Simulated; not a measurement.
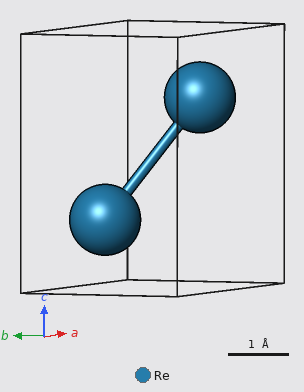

Starting structure of a crystal of Re (set up in P-1). Style: ball-and-stick. Shown: the cell of the calculation, from a free direction.

Case: all atoms moved at random, sigma 0.15 Å for each component, cell strained at random, sigma 0.01; relaxed back.

These are results of an electronic-structure code, DFT PBEsol, scalar-relativistic, plane waves, PAW, not measurements.

Input
```yaml
crystal:
  lattice:
    - [2.7346985753, 0.0226387668, 0.0122927878]
    - [-1.3477435405, 2.3545110427, -0.0014394377]
    - [0.0198598398, 0.008780816, 4.4123040572]
  atoms:
    - { symbol: Re, position: [0.3325367542, 0.6878080329, 0.2703700997] }
    - { symbol: Re, position: [0.6674632458, 0.3121919671, 0.7296299003] }
basis:
  ecutwfc: 420
kpoints:
  mp_grid: { grid: [15, 15, 8] }
hamiltonian:
  xc: pbesol
scf:
  occupations: { method: gaussian, width: 0.15 }
output:
  forces: true
  stress: true
  eigenvalues: true
relax:
  adjacent_minimum: "off"
  f_tol: 0.01
  max_steps: 80
  cell: { stress_tol: 0.1 }
```

Run as
```bash
dft run input.yaml --threads 1 --pin off --max-ram 2560MiB --backend cpu --events-out ev --progress --plain --runs-dir out
```

> Predict the outcome.

The largest moves relative to the cell, 0.11 Å, are those of Re1 and Re2. Re1 goes along [0 −1 −1]. The volume changes by +2.0 %, with a 2.735 → 2.749 Å (+0.5 %), b 2.713 → 2.749 Å (+1.3 %), c 4.412 → 4.448 Å (+0.8 %), β 89.5° → 90.0°, γ 119.3° → 120.0°. Among the contacts that change: Re1–Re2 2.514 → 2.732 Å, Re1–Re2 (another image) 2.905 → 2.732 Å, Re1–Re2 (another image) 2.564 → 2.732 Å, Re1–Re2 (another image) 2.881 → 2.732 Å. The space group (tolerance 0.01 Å) goes from P-1 (No. 2) to P6_3/mmc (No. 194). The energy falls by 97.8 meV per atom in 4 accepted moves (5 points after the start). The largest force component goes from 2 to under 0.0001 eV/Å. Pressure: 14.53 GPa at the start and −0.03 GPa at the end. The SCF was repeated once at an unchanged geometry on a basis and grid sized afresh for the cell, which shifted the energy by 0.3 meV per atom at most.

After the run, drawn alike:

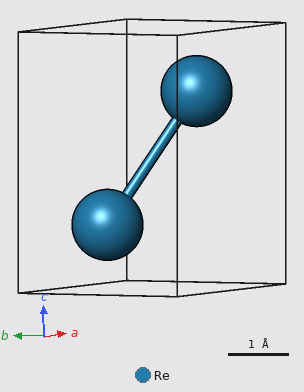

Time and hardware: the PBEsol cell relaxation behind this (2 atoms in its input) took 2.5 min of wall time on one thread of Arm Neoverse V1, with a peak memory of 0.67 GiB. The host was shared, so the time is rough. The program was a development build.
